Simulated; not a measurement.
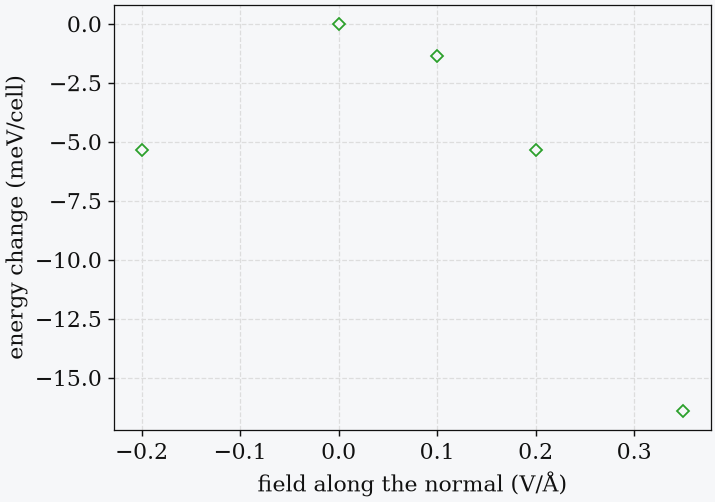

The figure shows the energy change against field along the normal for TaS₂ (a slab or sheet, periodic in two directions).

Starting cell:
```xyz
3
Lattice="3.3435 0.0000 0.0000 -1.6718 2.8956 0.0000 0.0000 0.0000 32.1803" Properties=species:S:1:pos:R:3 pbc="T T T"
S     1.6718    0.9652   14.5476
Ta    0.0000    0.0000   16.0902
S     0.0000    1.9304   17.6327
```

Method: a free-standing sheet in an external electric field along +c, atoms held, the sheet is isolated along c, plane waves with PAW datasets, Γ-centred k mesh. Level: PBE with D3(BJ), no spin polarisation.

wave cutoff 420 eV; k mesh 15×15×1; occupations Gaussian; smearing width 0.1 eV; cell kind slab; boundary isolated.

> What polarisability and permanent dipole follow from the curve?

A parabola through the points at small field, E = −pF − αF²/2, gives a polarisability α of 0.27 e·Å²/V per cell and a dipole p of 0.000 e·Å, zero within the fit.

> How does the energy change depend on the field?

Among the computed points it is highest at 0.00 V/Å and falls on both sides, to −5.35 meV/cell at −0.20 V/Å and −16.39 meV/cell at 0.35 V/Å, as the field polarises the system.

Note: no spin polarisation, a magnetic state may lie lower.

Time and hardware: 4 timed runs behind this (PBE+D3(BJ) single point; inputs of 3 atoms) took 24 to 25 s of wall time each, on one thread (processor not recorded). The program was a development build.
